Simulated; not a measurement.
System: TiMo, space group Cmmm (No. 65).

Structure:
```
CELL_PARAMETERS angstrom
3.18408 0.00000 0.00000
0.00000 4.66307 0.00000
0.00000 0.00000 4.29901
ATOMIC_POSITIONS crystal
Ti 0.50000 0.00000 0.50000
Ti 0.00000 0.50000 0.50000
Mo 0.00000 0.00000 0.00000
Mo 0.50000 0.50000 0.00000
```

Computed with an electronic-structure code: energy, stress and cell of a relaxed crystal along a series of strains, atoms and what the cell freedom names relaxed within the symmetry; plane waves with PAW datasets, Γ-centred k mesh; energies extrapolated to zero smearing. Level: PBE, no spin polarisation.

```json
{"setting": "wave cutoff", "value": "420 eV"}
{"setting": "k mesh", "value": "14×10×10"}
{"setting": "occupations", "value": "Gaussian"}
{"setting": "smearing width", "value": "0.1 eV"}
{"setting": "strain kind", "value": "biaxial in the ab plane"}
{"setting": "cell freedom", "value": "length and tilt of c free"}
```

What does the calculation give for the energy change and volume change against strain? The strain takes the values −4.5, −3.0, −1.5, 0.0, 1.5, 3.0, 4.5 %.

The energy rises on both sides of the starting structure, which is therefore the lowest of these points. The energy change is 44.89 meV/atom at strain −4.5 % and 40.27 meV/atom at 4.5 %; the lowest computed point is at strain 0.0 % (0.00 meV/atom), in a single well. The volume change rises from −3.18 % at strain −4.5 % to 3.86 % at 4.5 %. The solid is metallic at every point.

```tsv
strain (%)	energy change (meV/atom)	volume change (%)
-4.5	44.89	-3.18
-3.0	20.33	-2.17
-1.5	5.34	-1.19
0.0	0.00	0.00
1.5	4.95	1.37
3.0	19.05	2.68
4.5	40.27	3.86
```

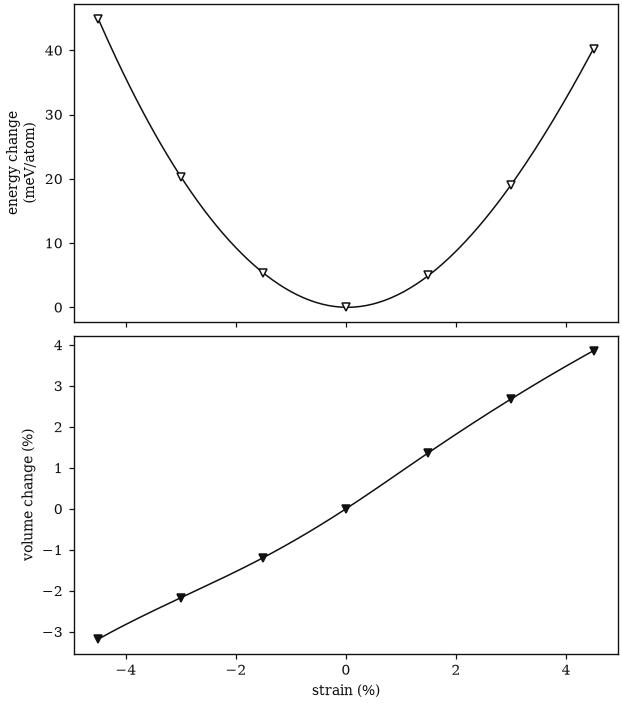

Keep in mind: given cell holds a small stress on this mesh.

Wall time of the runs with 4 atoms in the input: PBE single point, 19 s; PBE cell relaxation (6 runs), 58 to 88 s each. They ran on one thread (processor not recorded). The times give a sense of scale, and aren't a controlled comparison. The program was a development build.
